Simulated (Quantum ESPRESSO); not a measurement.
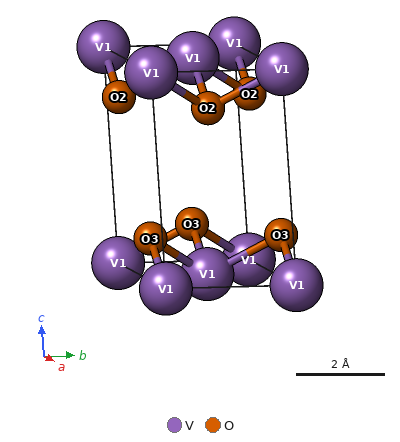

The input geometry (ball-and-stick view of the cell 2 times as large as that of the calculation, set on its symmetry axes, seen slightly off an axis; atoms are numbered from 1 in the order of the input). Near neighbours in the crystal (not all of them lie inside the picture): V has 6 O at 1.89 to 2.02 Å; O has 3 V at 1.89 to 2.02 Å.

# VO$_{2}$: band-structure run (part 1 of 2)

System: VO$_{2}$ (C2/m, 3 atoms in the cell).
Method: Kohn-Sham DFT of a periodic cell, AM05, PseudoDojo 0.4.1 SR PBE standard, spin-polarised (Quantum ESPRESSO 7.5).

The structure derives from a Materials Project entry.

Input:
```
&CONTROL
  calculation = 'scf'
  prefix = 'pwscf'
  outdir = './tmp'
  pseudo_dir = './pseudo'
  tprnfor = .true.
  tstress = .true.
  disk_io = 'low'
/
&SYSTEM
  ibrav = 0
  nat = 3
  ntyp = 2
  ecutwfc = 84
  nbnd = 22
  input_dft = 'XC-000I-000I-120L-135L-000I-000I'
  occupations = 'smearing'
  smearing = 'fd'
  degauss = 0.00367493
  nspin = 2
  starting_magnetization(1) = 0.1538
  starting_magnetization(2) = 0
/
&ELECTRONS
  conv_thr = 6d-10
  electron_maxstep = 120
  mixing_beta = 0.3
/
ATOMIC_SPECIES
V     50.9415 V.upf
O     15.9990 O.upf
CELL_PARAMETERS angstrom
   2.5120750000   -1.5335970000    0.0000000000
   2.5120750000    1.5335970000    0.0000000000
  -1.5529080000    0.0000000000    4.8032290000
ATOMIC_POSITIONS crystal
V      0.0000000000    0.0000000000    0.0000000000
O      0.2616710000    0.2616710000    0.7989200000
O      0.7383290000    0.7383290000    0.2010800000
K_POINTS automatic
10 10 6 0 0 0
```

File pp_density.in:
```
&INPUTPP
  prefix = 'pwscf'
  outdir = './tmp'
  filplot = 'density.dat'
  plot_num = 0
/
&PLOT
  nfile = 1
  filepp(1) = 'density.dat'
  iflag = 3
  output_format = 6
  fileout = 'density.cube'
/
```

File pp_potential.in:
```
&INPUTPP
  prefix = 'pwscf'
  outdir = './tmp'
  filplot = 'potential.dat'
  plot_num = 11
/
&PLOT
  nfile = 1
  filepp(1) = 'potential.dat'
  iflag = 3
  output_format = 6
  fileout = 'potential.cube'
/
```

File pp_spin.in:
```
&INPUTPP
  prefix = 'pwscf'
  outdir = './tmp'
  filplot = 'spin.dat'
  plot_num = 6
/
&PLOT
  nfile = 1
  filepp(1) = 'spin.dat'
  iflag = 3
  output_format = 6
  fileout = 'spin.cube'
/
```

File pp_elf.in:
```
&INPUTPP
  prefix = 'pwscf'
  outdir = './tmp'
  filplot = 'elf.dat'
  plot_num = 8
/
&PLOT
  nfile = 1
  filepp(1) = 'elf.dat'
  iflag = 3
  output_format = 6
  fileout = 'elf.cube'
/
```

File bands.in:
```
&CONTROL
  calculation = 'bands'
  prefix = 'pwscf'
  outdir = './tmp'
  pseudo_dir = './pseudo'
  disk_io = 'low'
  verbosity = 'high'
/
&SYSTEM
  ibrav = 0
  nat = 3
  ntyp = 2
  ecutwfc = 84
  nbnd = 22
  input_dft = 'XC-000I-000I-120L-135L-000I-000I'
  occupations = 'smearing'
  smearing = 'fd'
  degauss = 0.00367493
  nspin = 2
  starting_magnetization(1) = 0.1538
  starting_magnetization(2) = 0
/
&ELECTRONS
  conv_thr = 1d-08
  electron_maxstep = 120
  mixing_beta = 0.3
  diago_full_acc = .true.
/
ATOMIC_SPECIES
V     50.9415 V.upf
O     15.9990 O.upf
CELL_PARAMETERS angstrom
   2.5120750000   -1.5335970000    0.0000000000
   2.5120750000    1.5335970000    0.0000000000
  -1.5529080000    0.0000000000    4.8032290000
ATOMIC_POSITIONS crystal
V      0.0000000000    0.0000000000    0.0000000000
O      0.2616710000    0.2616710000    0.7989200000
O      0.7383290000    0.7383290000    0.2010800000
K_POINTS crystal
60
 0.0000000000  0.0000000000  0.0000000000 1
-0.0714285714 -0.0714285714  0.0000000000 1
-0.1428571429 -0.1428571429  0.0000000000 1
-0.2142857143 -0.2142857143  0.0000000000 1
-0.2857142857 -0.2857142857  0.0000000000 1
-0.3571428571 -0.3571428571  0.0000000000 1
-0.4285714286 -0.4285714286  0.0000000000 1
-0.5000000000 -0.5000000000  0.0000000000 1
-0.5322807320 -0.5322807320  0.2108665175 1
-0.5161403660 -0.5161403660  0.3554332588 1
-0.5000000000 -0.5000000000  0.5000000000 1
-0.5446488989 -0.4553511011  0.5000000000 1
-0.5892977977 -0.4107022023  0.5000000000 1
-0.6339466966 -0.3660533034  0.5000000000 1
-0.6785955954 -0.3214044046  0.5000000000 1
-0.3214044046  0.3214044046  0.5000000000 1
-0.2754894896  0.2754894896  0.5000000000 1
-0.2295745747  0.2295745747  0.5000000000 1
-0.1836596598  0.1836596598  0.5000000000 1
-0.1377447448  0.1377447448  0.5000000000 1
-0.0918298299  0.0918298299  0.5000000000 1
-0.0459149149  0.0459149149  0.5000000000 1
 0.0000000000  0.0000000000  0.5000000000 1
-0.0668170383 -0.0668170383  0.5413047832 1
-0.1336340766 -0.1336340766  0.5826095664 1
-0.2004511148 -0.2004511148  0.6239143496 1
-0.2672681531 -0.2672681531  0.6652191328 1
-0.3340851914 -0.3340851914  0.7065239160 1
-0.4009022297 -0.4009022297  0.7478286993 1
-0.4677192680 -0.4677192680  0.7891334825 1
-0.5000000000 -0.5000000000  0.0000000000 1
-0.5490287581 -0.4509712419  0.0000000000 1
-0.5980575162 -0.4019424838  0.0000000000 1
-0.6470862743 -0.3529137257  0.0000000000 1
-0.3529137257  0.3529137257  0.0000000000 1
-0.3137010895  0.3137010895  0.0000000000 1
-0.2744884533  0.2744884533  0.0000000000 1
-0.2352758171  0.2352758171  0.0000000000 1
-0.1960631809  0.1960631809  0.0000000000 1
-0.1568505447  0.1568505447  0.0000000000 1
-0.1176379086  0.1176379086  0.0000000000 1
-0.0784252724  0.0784252724  0.0000000000 1
-0.0392126362  0.0392126362  0.0000000000 1
 0.0000000000  0.0000000000  0.0000000000 1
-0.0714285714  0.0000000000  0.0000000000 1
-0.1428571429  0.0000000000  0.0000000000 1
-0.2142857143  0.0000000000  0.0000000000 1
-0.2857142857  0.0000000000  0.0000000000 1
-0.3571428571  0.0000000000  0.0000000000 1
-0.4285714286  0.0000000000  0.0000000000 1
-0.5000000000  0.0000000000  0.0000000000 1
-0.5000000000  0.0000000000  0.5000000000 1
-0.4375000000  0.0000000000  0.4375000000 1
-0.3750000000  0.0000000000  0.3750000000 1
-0.3125000000  0.0000000000  0.3125000000 1
-0.2500000000  0.0000000000  0.2500000000 1
-0.1875000000  0.0000000000  0.1875000000 1
-0.1250000000  0.0000000000  0.1250000000 1
-0.0625000000  0.0000000000  0.0625000000 1
 0.0000000000  0.0000000000  0.0000000000 1
```

Run as:
```bash
OMP_NUM_THREADS=1 pw.x -in pw.in > pw.out
OMP_NUM_THREADS=1 pp.x -in pp_density.in > pp_density.out
OMP_NUM_THREADS=1 pp.x -in pp_potential.in > pp_potential.out
OMP_NUM_THREADS=1 pp.x -in pp_spin.in > pp_spin.out
OMP_NUM_THREADS=1 pp.x -in pp_elf.in > pp_elf.out
OMP_NUM_THREADS=1 pw.x -in bands.in > bands.out
```

The program's output:
```
This program is part of the open-source Quantum ESPRESSO suite
     for quantum simulation of materials; please cite
         "P. Giannozzi et al., J. Phys.:Condens. Matter 21 395502 (2009);
         "P. Giannozzi et al., J. Phys.:Condens. Matter 29 465901 (2017);
         "P. Giannozzi et al., J. Chem. Phys. 152 154105 (2020);
          URL
     in publications or presentations arising from this work. More details at

     IMPORTANT: XC functional enforced from input :
     Exchange-correlation= XC-000I-000I-120L-135L-000I-000I
                           (   0   0 120 135   0   0   0)
     Any further DFT definition will be discarded
     Please, verify this is what you really want

     Message from routine setup:
     using ibrav=0 with symmetry is DISCOURAGED, use correct ibrav instead

     G-vector sticks info
     --------------------
     sticks:   dense  smooth     PW     G-vecs:    dense   smooth      PW
     Sum         735     735    227                25957    25957    4483

     Using Slab Decomposition

     bravais-lattice index     =            0
     lattice parameter (alat)  =       5.5618  a.u.
     unit-cell volume          =     249.7490 (a.u.)^3
     number of atoms/cell      =            3
     number of atomic types    =            2
     number of electrons       =        25.00
     number of Kohn-Sham states=           22
     kinetic-energy cutoff     =      84.0000  Ry
     charge density cutoff     =     336.0000  Ry
     scf convergence threshold =      6.0E-10
     mixing beta               =       0.3000
     number of iterations used =            8  plain     mixing
     Exchange-correlation= XC-000I-000I-120L-135L-000I-000I
                           (   0   0 120 135   0   0   0)

     celldm(1)=   5.561847  celldm(2)=   0.000000  celldm(3)=   0.000000
     celldm(4)=   0.000000  celldm(5)=   0.000000  celldm(6)=   0.000000

     crystal axes: (cart. coord. in units of alat)
               a(1) = (   0.853518  -0.521064   0.000000 )
               a(2) = (   0.853518   0.521064   0.000000 )
               a(3) = (  -0.527625   0.000000   1.631974 )

     reciprocal axes: (cart. coord. in units 2 pi/alat)
               b(1) = (  0.585811 -0.959575  0.189396 )
               b(2) = (  0.585811  0.959575  0.189396 )
               b(3) = ( -0.000000  0.000000  0.612755 )

     PseudoPot. # 1 for V  read from file:
     V.upf
     Pseudo is Norm-conserving + core correction, Zval = 13.0
     Generated using ONCVPSP code by D. R. Hamann
     Using radial grid of 1536 points,  6 beta functions with:
                l(1) =   0
                l(2) =   0
                l(3) =   1
                l(4) =   1
                l(5) =   2
                l(6) =   2

     PseudoPot. # 2 for O  read from file:
     O.upf
     Pseudo is Norm-conserving + core correction, Zval =  6.0
     Generated using ONCVPSP code by D. R. Hamann
     Using radial grid of  936 points,  5 beta functions with:
                l(1) =   0
                l(2) =   0
                l(3) =   1
                l(4) =   1
                l(5) =   2

     atomic species   valence    mass     pseudopotential
     V                13.00    50.94150     V ( 1.00)
     O                 6.00    15.99900     O ( 1.00)

     Starting magnetic structure
     atomic species   magnetization
     V               0.154
     O               0.000

      4 Sym. Ops., with inversion, found

   Cartesian axes

     site n.     atom                  positions (alat units)
         1        V      tau(   1) = (   0.0000000   0.0000000   0.0000000  )
         2        O      tau(   2) = (   0.0251512   0.0000000   1.3038164  )
         3        O      tau(   3) = (   1.1542587  -0.0000000   0.3281573  )

     number of k points=   172  Fermi-Dirac smearing, width (Ry)=  0.0037

     Number of k-points >= 100: set verbosity='high' to print them.

     Dense  grid:    25957 G-vectors     FFT dimensions: (  36,  36,  60)

     WARNING: libxc functional with ID  120 depends
      on external parameters: check the user_guide of
      QE if you need to modify them or to check their
      default values.

     WARNING: libxc functional with ID  135 depends
      on external parameters: check the user_guide of
      QE if you need to modify them or to check their
      default values.
     Generating pointlists ...
     new r_m :   0.2652 (alat units)  1.4749 (a.u.) for type    1
     new r_m :   0.2652 (alat units)  1.4749 (a.u.) for type    2

     Initial potential from superposition of free atoms

     starting charge      24.9990, renormalised to      25.0000
     Starting wfcs are   18 randomized atomic wfcs +    4 random wfcs

     Self-consistent Calculation

     iteration #  1     ecut=    84.00 Ry     beta= 0.30
     Davidson diagonalization with overlap
     ethr =  1.00E-02,  avg # of iterations =  5.9

     total energy              =    -212.95848617 Ry
     estimated scf accuracy    <       1.23574025 Ry

     total magnetization       =     1.00 Bohr mag/cell
     absolute magnetization    =     1.09 Bohr mag/cell

     iteration #  2     ecut=    84.00 Ry     beta= 0.30
     Davidson diagonalization with overlap
     ethr =  4.94E-03,  avg # of iterations =  1.5

     total energy              =    -213.14465852 Ry
     estimated scf accuracy    <       0.62743464 Ry

     total magnetization       =     1.00 Bohr mag/cell
     absolute magnetization    =     1.58 Bohr mag/cell

     iteration #  3     ecut=    84.00 Ry     beta= 0.30
     Davidson diagonalization with overlap
     ethr =  2.51E-03,  avg # of iterations =  1.0

     total energy              =    -213.25000656 Ry
     estimated scf accuracy    <       0.07385096 Ry

     total magnetization       =     1.00 Bohr mag/cell
     absolute magnetization    =     1.23 Bohr mag/cell

     iteration #  4     ecut=    84.00 Ry     beta= 0.30
     Davidson diagonalization with overlap
     ethr =  2.95E-04,  avg # of iterations =  1.1

     total energy              =    -213.26086553 Ry
     estimated scf accuracy    <       0.00939667 Ry

     total magnetization       =     1.00 Bohr mag/cell
     absolute magnetization    =     1.28 Bohr mag/cell

     iteration #  5     ecut=    84.00 Ry     beta= 0.30
     Davidson diagonalization with overlap
     ethr =  3.76E-05,  avg # of iterations =  1.4

     total energy              =    -213.26193125 Ry
     estimated scf accuracy    <       0.00063424 Ry

     total magnetization       =     1.00 Bohr mag/cell
     absolute magnetization    =     1.23 Bohr mag/cell

     iteration #  6     ecut=    84.00 Ry     beta= 0.30
     Davidson diagonalization with overlap
     ethr =  2.54E-06,  avg # of iterations =  2.9

     total energy              =    -213.26201113 Ry
     estimated scf accuracy    <       0.00012956 Ry

     total magnetization       =     1.00 Bohr mag/cell
     absolute magnetization    =     1.22 Bohr mag/cell

     iteration #  7     ecut=    84.00 Ry     beta= 0.30
     Davidson diagonalization with overlap
     ethr =  5.18E-07,  avg # of iterations =  1.3

     total energy              =    -213.26203410 Ry
     estimated scf accuracy    <       0.00004176 Ry

     total magnetization       =     1.00 Bohr mag/cell
     absolute magnetization    =     1.21 Bohr mag/cell

     iteration #  8     ecut=    84.00 Ry     beta= 0.30
     Davidson diagonalization with overlap
     ethr =  1.67E-07,  avg # of iterations =  2.0

     total energy              =    -213.26204331 Ry
     estimated scf accuracy    <       0.00003988 Ry

     total magnetization       =     1.00 Bohr mag/cell
     absolute magnetization    =     1.20 Bohr mag/cell
```

The AM05 band structure behind this (3 atoms in its input) took 5.8 min of wall time on one thread of Intel Xeon Platinum 8581C (Emerald Rapids). The host was shared with other jobs.
